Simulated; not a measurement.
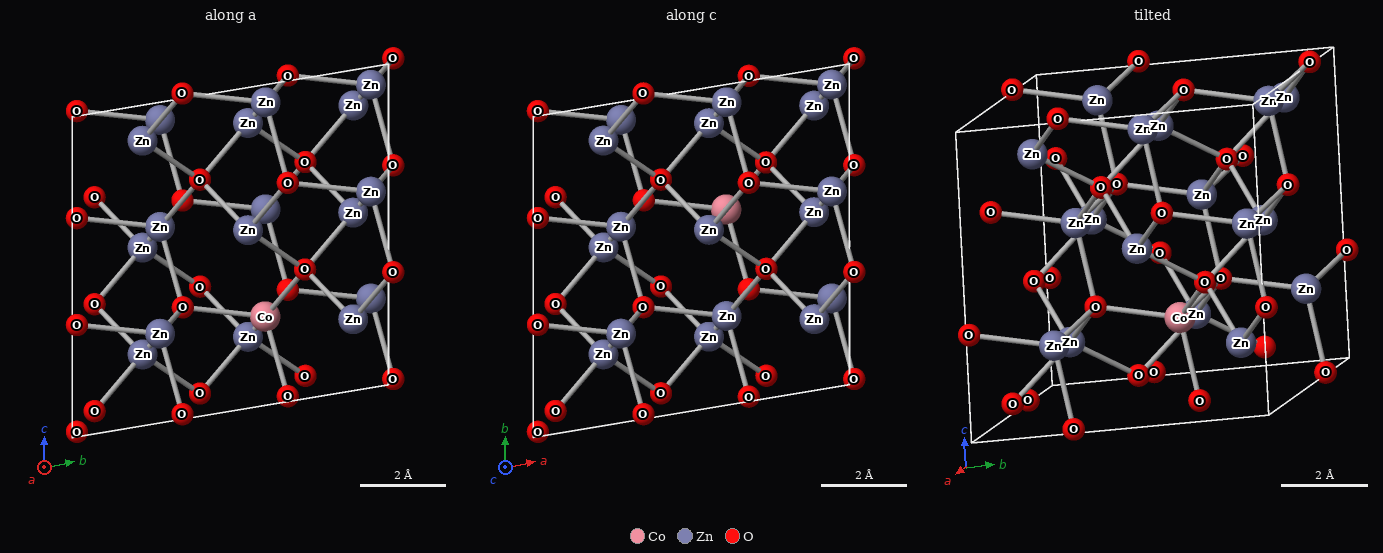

The crystal in a ball-and-stick representation, seen along the a axis, along the c axis and slightly off an axis. The lines enclose the simulation cell; boundary atoms appear with their images.

The structure is one of Zn17CoO18. The lattice is rhombohedral (trigonal R) and the space group R3m (No. 160). Cell content 17 Zn, 1 Co, 18 O; Z = 1. The Co atoms are each bonded to four O in a tetrahedral arrangement at about 2.0 Å. The Zn atoms are each bonded to four O in a tetrahedral arrangement at about 2.0 Å. By contacts within bonding range, the coordination numbers are O 4. The bonds build a three-dimensional framework.

The initial geometry was a structure listed in the Materials Project, repeated into a supercell with a point defect put in. The atoms were relaxed in a fixed cell with DFT PBE, scalar-relativistic, plane waves, PAW.

Cost: the PBE relaxation behind this (36 atoms in its input) took 79 s (wall time) on 4 threads of Intel Xeon 6975P-C (Granite Rapids), with a peak memory of 2.2 GiB. The host was shared with other jobs. The program was a development build.
